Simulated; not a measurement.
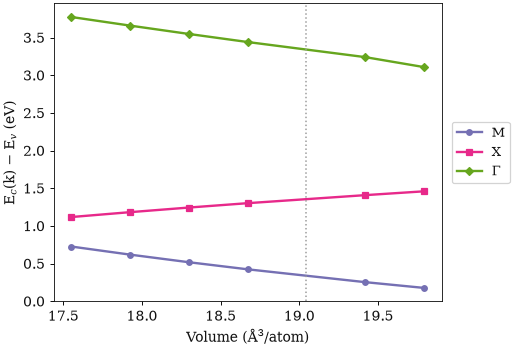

Lowest conduction level at each named k point, counted from the valence-band top at M. One run is left out (dotted line).

System: PtS, space group P4_2/mmc (No. 131), 4 atoms in the cell. The cell is scaled at fixed shape and fractional positions. At 18.67 Å³/atom, a = 3.494 Å, c = 6.116 Å (tetragonal axes). PBEsol, built-in PAW, no spin polarisation, no spin-orbit coupling, 8×8×5 k mesh, 420 eV cutoff.

```csv
volume,M (eV),X (eV),Γ (eV),pressure (GPa)
17.55 Å³/atom,0.73,1.12,3.77,7.5
17.93 Å³/atom,0.62,1.18,3.66,3.5
18.30 Å³/atom,0.52,1.24,3.55,0.1
18.67 Å³/atom,0.42,1.30,3.44,−3.0
19.42 Å³/atom,0.25,1.41,3.24,−8.1
19.79 Å³/atom,0.18,1.46,3.11,−10.2
```

**What does the missing run, at 19.05 Å³/atom, give?**

Fits through the other points against the logarithm of the volume give 0.34 eV at M (a straight line), 1.35 eV at X (a straight line) and 3.33 eV at Γ (a parabola). The run itself gives 0.34, 1.36 and 3.34 eV, within 0.01 eV of the estimates.

Spin-orbit coupling is left out, which matters for Pt. The PAW data sets were made with another functional. LDA, GGA and most meta-GGA functionals understate gaps. The cell comes from a database of computed structures, and whether it is the stable form of this composition wasn't checked.

Wall-clock times with 4 atoms in the input: PBEsol single point (6 runs), 6.7 to 10 s each; PBEsol band structure, 19 s. They ran on 2 threads of Intel Xeon at 2.5 GHz (Skylake/Cascade Lake). Launch command: `dft run input.yaml --threads 2 --pin off --max-ram 5632MiB --backend cpu --events-out ev --progress --plain --runs-dir out`. This isn't a like-for-like benchmark. The hosts were shared, and the program was a development build.
